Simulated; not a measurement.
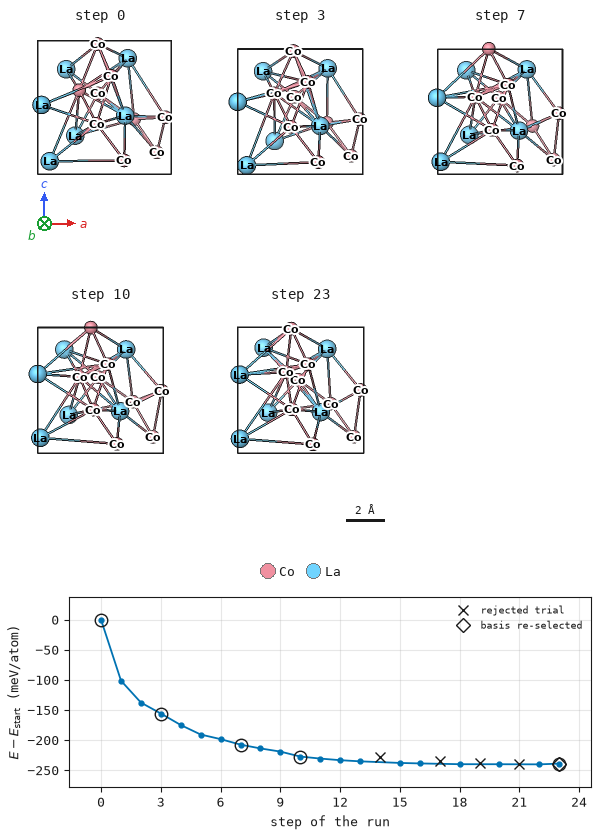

Frames of a relaxation of an amorphous cell of composition La$_{2}$Co$_{3}$ (coarse preliminary run), marked on the history of the run. Style: ball-and-stick. Shown: the cell of the calculation, along the b axis.

All numbers below come from DFT PBE, scalar-relativistic, plane waves, PAW. (plane-wave cutoff 420 eV; k-point mesh 1 × 1 × 1; occupations gaussian; smearing width 0.05 eV; collinear spin; cell relaxed at fixed shape; force threshold 0.05 eV/Å; at most 45 steps)

What happens along the run?

Answer. After 18 accepted moves (23 points after the start) the energy has fallen by 239 meV per atom. The largest force component goes from 1.1 to 0.047 eV/Å. Pressure: −5.59 GPa at the start and 0.05 GPa at the end. The line search rejected the trial steps at points 14, 17, 19, 21 of the run, counted from 0. At 1 point the geometry stayed and the basis and grid were re-selected for the new cell (energy shift of 1.2 meV per atom at most each time). The atom that moves furthest relative to the cell is a La atom (0.93 Å along [0 2 −3]). Largest moves by element: La 0.93 Å, Co 0.75 Å. The volume changes by −16.2 %, with a = b = c 7.065 → 6.661 Å (−5.7 %). Near-neighbour distances that change, for instance: Co–La 5.115 → 3.689 Å, Co–La 3.903 → 2.816 Å, Co–La 4.179 → 3.131 Å, La–La 4.309 → 3.272 Å. New near contacts form, among them: Co–Co (3.19 → 2.52 Å). Among the angles between lasting bonds that change: Co–La–Co 88.6° → 64.0°, Co–La–Co 120.9° → 97.7°, Co–La–Co 134.8° → 157.9°. The program noted that the starting moments weren't kept. The run may lie on a higher electronic state than the lowest, so the end point isn't shown to be the ground-state structure. Energy changes below include the shifts from bases selected anew. From step 0 to 3: a La atom moves most (0.44 Å), volume −17.7 %, energy −156 meV per atom. From step 3 to 7: a Co atom moves most (0.47 Å), volume −0.9 %, energy −51.7 meV per atom. From step 7 to 10: a Co atom moves most (0.26 Å), volume +2.1 %, energy −19.8 meV per atom. From step 10 to 23: a Co atom moves most (0.44 Å), volume +0.6 %, energy −11.7 meV per atom.

| step | E − E(0), meV/atom | largest force component, eV/Å | pressure, GPa | volume, Å³/atom | note |
| --- | --- | --- | --- | --- | --- |
| 0 | 0.00 | 1.0529 | -5.59 | 23.509 |  |
| 1 | -101.06 | 0.6462 | -2.57 | 21.460 |  |
| 2 | -137.38 | 1.0183 | 0.79 | 19.778 |  |
| 3 | -155.54 | 0.6854 | 1.69 | 19.352 |  |
| 4 | -174.65 | 0.3969 | 0.41 | 19.502 |  |
| 5 | -190.43 | 0.4356 | 0.49 | 19.358 |  |
| 6 | -198.06 | 0.3592 | 0.01 | 19.410 |  |
| 7 | -207.25 | 0.6257 | 1.43 | 19.178 |  |
| 8 | -213.51 | 0.4857 | 0.46 | 19.480 |  |
| 9 | -218.77 | 0.4460 | -0.69 | 19.739 |  |
| 10 | -227.01 | 0.3069 | -0.09 | 19.579 |  |
| 11 | -230.36 | 0.2601 | 0.16 | 19.520 |  |
| 12 | -233.04 | 0.2657 | 0.18 | 19.544 |  |
| 13 | -234.95 | 0.2173 | 0.09 | 19.565 |  |
| 14 | -228.45 | 0.7351 | -0.85 | 19.908 | rejected |
| 15 | -237.61 | 0.1815 | -0.17 | 19.682 |  |
| 16 | -238.41 | 0.1841 | 0.02 | 19.660 |  |
| 17 | -234.21 | 0.3557 | 0.49 | 19.659 | rejected |
| 18 | -239.70 | 0.1193 | -0.07 | 19.717 |  |
| 19 | -236.98 | 0.2387 | 0.12 | 19.723 | rejected |
| 20 | -239.75 | 0.1713 | -0.01 | 19.733 |  |
| 21 | -239.71 | 0.1005 | -0.06 | 19.734 | rejected |
| 22 | -239.96 | 0.0472 | 0.04 | 19.706 |  |
| 23 | -238.73 | 0.0472 | 0.05 | 19.706 | same geometry, new basis |

Limits of the set-up: the k-point mesh may be coarse for a cell with partly filled bands; the periodic images lie only 7.1 Å apart, so the values are limited by the cell's size.

Time and hardware: the PBE cell relaxation behind this (15 atoms in its input) took 2.1 min of wall time on 8 threads of Arm Neoverse V1, with a peak memory of 0.73 GiB. Launch command: `dft run input.yaml --threads 8 --pin off --max-ram 14336MiB --backend cpu --events-out ev --progress --plain --runs-dir out`. The host was shared with other jobs. The program was a development build.
